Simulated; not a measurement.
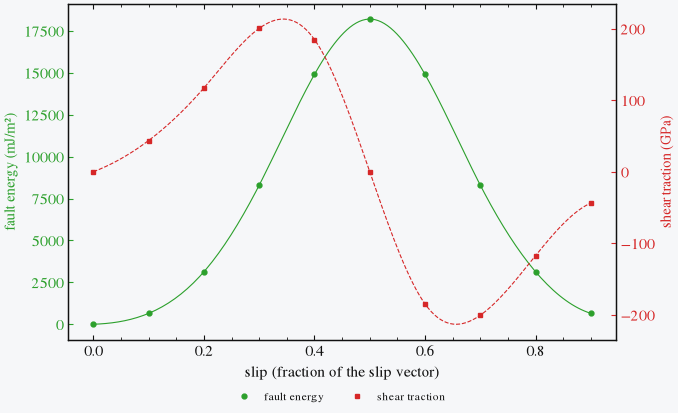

**Figure.** Fault energy and shear traction against slip for SnO₂, space group P4_2/mnm (No. 136).

The points at slip 0.6, 0.7, 0.8 and 0.9 follow from computed ones by symmetry.

The highest fault energy among the points, the barrier to rigid slip along this vector, is 18200 mJ/m² at slip 0.5; no local minimum, hence no metastable fault, shows among the points. The shear traction goes from 0 GPa at slip 0.0 to −44 GPa at 0.9, not monotonically, with a high of 200 GPa at 0.3 and a low of −200 GPa at 0.7. The spacing at cut is 0.923 Å.

Computed with an electronic-structure code: rigid slide of a crystal across a plane by tilting cell vector c, one fault a cell, unrelaxed, by plane-wave density functional theory with PAW datasets, free energies less that of the undisturbed cell; scalar-relativistic. Level: r2SCAN, no spin polarisation.

- wave cutoff: 500 eV
- k mesh: 8×6×3
- occupations: Gaussian
- smearing width: 0.05 eV
- k shift: (0, 0, 0) (mesh steps)
- start: relaxed
- height of the cut: 0 (fraction of cell vector c)
- slip vector: (1, 0) (multiples of cell vectors a and b)

The given structure:
```yaml
crystal:
  lattice:
    - [0.00000, 0.00000, -3.20071]
    - [-4.75982, 0.00000, 0.00000]
    - [0.00000, 9.52012, 0.00000]
  atoms:
    - { symbol: Sn, position: [0.50000, 0.50000, 0.95150] }
    - { symbol: Sn, position: [0.50000, 0.50000, 0.45150] }
    - { symbol: Sn, position: [0.00000, 0.00000, 0.20150] }
    - { symbol: Sn, position: [0.00000, 0.00000, 0.70150] }
    - { symbol: O, position: [0.00000, 0.69414, 0.85448] }
    - { symbol: O, position: [0.00000, 0.69414, 0.35448] }
    - { symbol: O, position: [0.50000, 0.19414, 0.79852] }
    - { symbol: O, position: [0.50000, 0.19414, 0.29852] }
    - { symbol: O, position: [0.50000, 0.80586, 0.10448] }
    - { symbol: O, position: [0.50000, 0.80586, 0.60448] }
    - { symbol: O, position: [0.00000, 0.30586, 0.04852] }
    - { symbol: O, position: [0.00000, 0.30586, 0.54852] }
```

Caveats: atoms far too close at some points of the scan; odd k mesh can miss points on the zone edge.

Timing: 6 of the runs behind this (r2SCAN single point; inputs of 12 atoms) took 11 to 45 s of wall time each (median 33 s), on 2 threads of Intel Xeon 6975P-C (Granite Rapids). Launch command: `dft run input.yaml --threads 2 --pin off --max-ram 5120MiB --backend cpu --events-out ev --progress --plain --runs-dir out`. The hosts were shared, and the program was a development build.
